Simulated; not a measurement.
System: YMg, space group Pm-3m (No. 221).

The given structure:
```xyz
2
Lattice="3.7890 0.0000 0.0000 0.0000 3.7890 0.0000 0.0000 0.0000 3.7890" Properties=species:S:1:pos:R:3 pbc="T T T"
Y     1.8945    1.8945    1.8945
Mg    0.0000    0.0000    0.0000
```

Method: volume and cell lengths of one structure relaxed by several density functionals; plane waves with PAW datasets, Γ-centred k mesh. All runs: no spin polarisation.

- occupations: Gaussian
- smearing width: 0.1 eV

The space group named is that of the starting cell.

What does the calculation give for the volume by functional? The cases: PBEsol; PBE+D3(BJ); PBE.

PBE+D3(BJ) gives 26.30 Å³/atom, PBEsol 26.58 Å³/atom and PBE 27.50 Å³/atom.

```json
{"functional": "PBEsol", "volume (Å³/atom)": "26.58"}
{"functional": "PBE+D3(BJ)", "volume (Å³/atom)": "26.30"}
{"functional": "PBE", "volume (Å³/atom)": "27.50"}
```

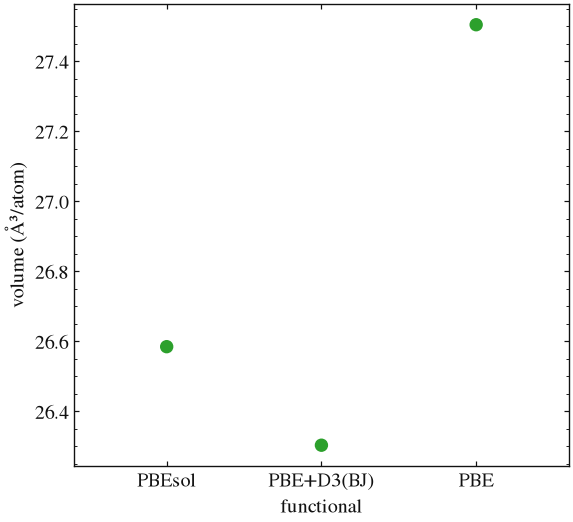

Timing: 3 of the runs behind this (inputs of 2 atoms) took 12 to 16 s of wall time each, on one thread of Arm Neoverse V1. The hosts were shared, so the times are rough. The program was a development build.
